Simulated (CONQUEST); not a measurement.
## A series of single points on Hf

System: Hf (P6₃/mmc, 4 atoms in the cell).
Method: Kohn-Sham DFT of a periodic cell, PBE, PseudoDojo NC PBE, no spin polarisation (CONQUEST 1.3).

The 7 runs differ only in the geometry, by an even scaling of the cell at fixed fractional positions. The structure derives from an entry of the Crystallography Open Database.

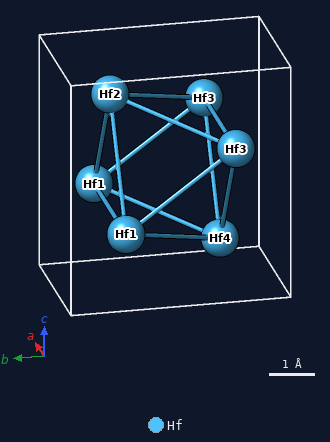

Figure 1. The structure of run 4 (ball-and-stick view of the cell of the calculation, seen at an oblique angle; atoms are numbered from 1 in the order of the input).

### Input of run 4
```
IO.Title Hf
IO.Coordinates coords.dat
IO.FractionalAtomicCoords T
IO.Iprint 2
IO.Iprint_init 1
General.NumberOfSpecies 1
General.PseudopotentialType hamann
AtomMove.TypeOfRun static
AtomMove.FullStress T
Grid.PointsAlongX 32
Grid.PointsAlongY 48
Grid.PointsAlongZ 60
DM.SolutionMethod diagon
Diag.MPMesh T
Diag.GammaCentred T
Diag.MPMeshX 6
Diag.MPMeshY 4
Diag.MPMeshZ 4
Diag.kT 0.00183747
minE.SCTolerance 1e-6
SC.MaxIters 100
IO.AtomChargeOutput T
%block ChemicalSpeciesLabel
1 178.490 Hf
%endblock
```

Command:
```bash
OMP_NUM_THREADS=1 Conquest
```

Lattice vectors (Å) and fractional positions of run 4:
```
   3.196700    0.000000    0.000000
   0.000000    5.057800    0.000000
   0.000000    0.000000    5.536847
Hf  0.000000  0.750000  0.333333
Hf  0.500000  0.750000  0.833333
Hf  0.000000  0.250000  0.666667
Hf  0.500000  0.250000  0.166667
```

Run 6 has the same physical settings and fractional positions; its lattice vectors (Å) are:
```
   3.238767    0.000000    0.000000
   0.000000    5.124358    0.000000
   0.000000    0.000000    5.609708
```

### Results, with one run withheld

```tsv
run	volume per atom (Å³)	free energy per atom, from the lowest run given (meV)	pressure (GPa)
1	21.037	40.85	9.03
2	21.485	19.83	6.11
3	21.933	6.42	3.52
4	22.380	0.00	1.00
5	22.828	0.24	−1.16
6	23.276	?	?
7	23.723	16.96	−4.89
```

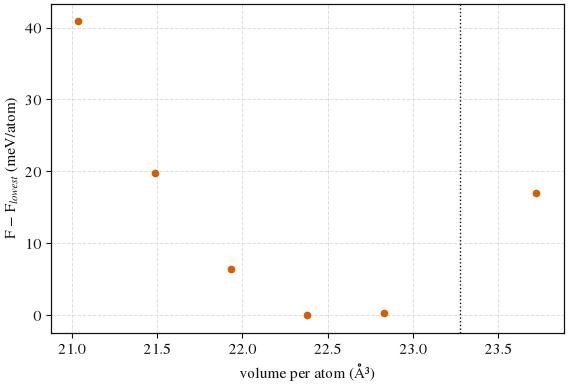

Figure 2. Free energy per atom of the runs given; the dotted line marks run 6.

Estimate the energy of run 6 from the others.

A cubic polynomial in V^(−2/3) (the Birch–Murnaghan form), fitted to the 6 runs given, misses them by at most 0.11 meV per atom. With x = V^(−2/3) − 0.12659 Å⁻², it reads F = 1.8247 + 3296.7 x + 1.1084e+06 x² − 1.776e+05 x³ (meV per atom). At run 6 it gives 5.96 meV per atom, and the run itself gives 5.96. The slope of the fit gives a pressure −dF/dV of −3.04 GPa there, and the run prints −2.92 GPa. The two needn't agree exactly: the fit is approximate, and the printed stress carries an error of its own. The fit has its minimum at 22.599 Å³ per atom, where V d²F/dV² gives 109 GPa. Cell shape and fractional positions are held, so this is the stiffness under even scaling; the relaxed bulk modulus wasn't computed.

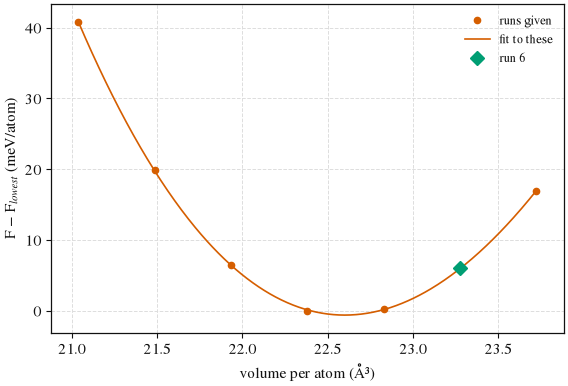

Figure 3. The fit and the withheld run.

### Some lines of the output (run 6)
```
[...]
          DFT Total Energy                 :      -225.602169123422584 Ha
          Free Energy (E-TS)               :      -225.616644908437536 Ha
          DFT Total Energy                 :      -225.613147422142958 Ha
          Free Energy (E-TS)               :      -225.614949160479028 Ha
          DFT Total Energy                 :      -225.613895203819339 Ha
          Free Energy (E-TS)               :      -225.614926700343148 Ha
          DFT Total Energy                 :      -225.613904837295934 Ha
          Free Energy (E-TS)               :      -225.614926167873051 Ha
          DFT Total Energy                 :      -225.613904312332153 Ha
          Free Energy (E-TS)               :      -225.614926350875095 Ha
          DFT Total Energy                 :      -225.613904726005529 Ha
      | Free Energy as E-TS      =      -225.614926350875095 Ha
      |* DFT total energy        =      -225.613904726005529 Ha
    force: Average pressure:     -2.92496884 GPa
```

Notes: Spin–orbit coupling is left out, which matters for Hf. With a small basis of atomic orbitals these values can differ much from converged plane-wave results.

Cost: 7 timed runs behind this (PBE equation of state) took 69 s to 2 min of wall time each (median 81 s), on one thread of Intel Xeon Platinum 8375C (Ice Lake). The hosts were shared with other jobs.
